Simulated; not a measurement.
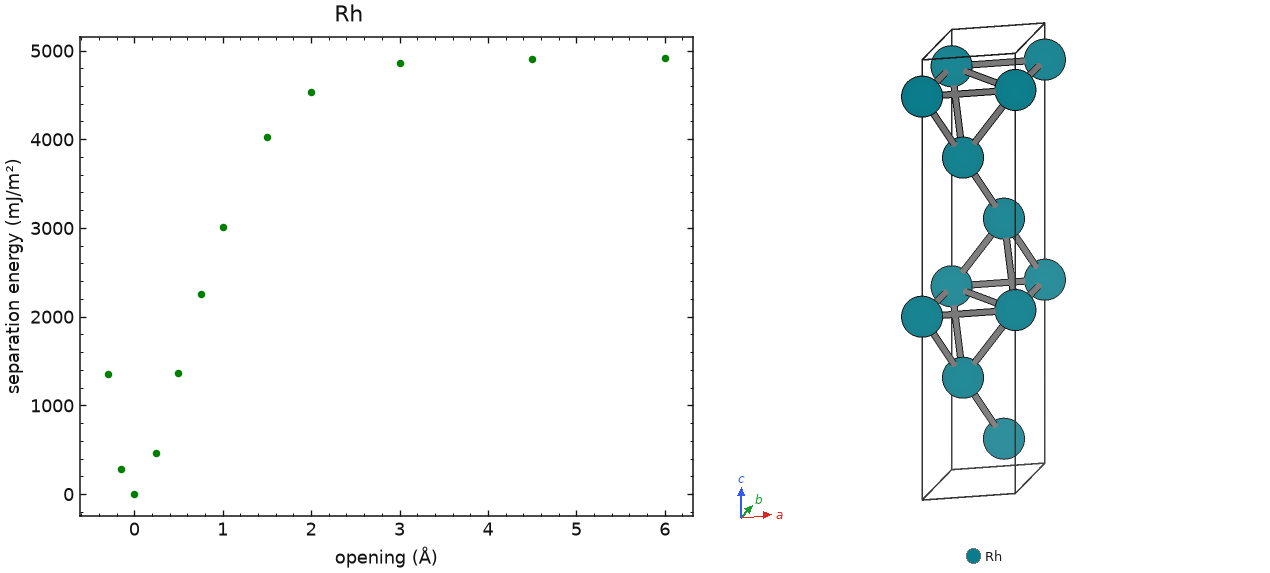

The plot gives the computed separation energy against opening for Rh, space group Fm-3m (No. 225). The cell is drawn beside the plot.

The given structure:
```xyz
6
Lattice="1.8900 -1.8900 0.0000 1.8900 0.0000 -1.8900 7.5600 7.5600 7.5600" Properties=species:S:1:pos:R:3 pbc="T T T"
Rh    3.1499   -0.6301   -0.6301
Rh    6.9299    6.9299    6.9299
Rh    3.1499    1.2599    1.2599
Rh    6.9299    3.1499    3.1499
Rh    3.1499    3.1499    3.1499
Rh    6.9299    5.0399    5.0399
```

Calculation: rigid opening of a crystal across a plane by lengthening cell vector c along the normal, one cut a cell, unrelaxed, by plane-wave density functional theory with PAW datasets, free energies less that of the undisturbed cell; scalar-relativistic. Level: PBEsol, no spin polarisation.

```json
{"setting": "wave cutoff", "value": "420 eV"}
{"setting": "k mesh", "value": "25×25×5"}
{"setting": "occupations", "value": "Gaussian"}
{"setting": "smearing width", "value": "0.15 eV"}
{"setting": "k shift", "value": "(0, 0, 0) (mesh steps)"}
{"setting": "start", "value": "relaxed"}
{"setting": "height of the cut", "value": "0 (fraction of cell vector c)"}
```

> What work of separation does the curve reach?

The energy levels off at about 4910 mJ/m², the work of separating the two rigid halves, or 2460 mJ/m² for each new face on average.

> Does the undistorted structure sit at the bottom of the curve?

Yes: the energy rises on both sides of the starting structure, which is therefore a minimum along this path.

> What does the calculation give for the greatest sampled traction?

37.5 GPa.

> What does the calculation give for the opening at greatest traction?

0.5 Å.

Time and hardware: 12 of the runs behind this (PBEsol single point; inputs of 6 atoms) took 14 to 26 s of wall time each (median 19 s), on 2 threads of Intel Xeon 6975P-C (Granite Rapids). Launch command: `dft run input.yaml --threads 2 --pin off --max-ram 5120MiB --backend cpu --events-out ev --progress --plain --runs-dir out`. The hosts were shared, and the program was a development build.
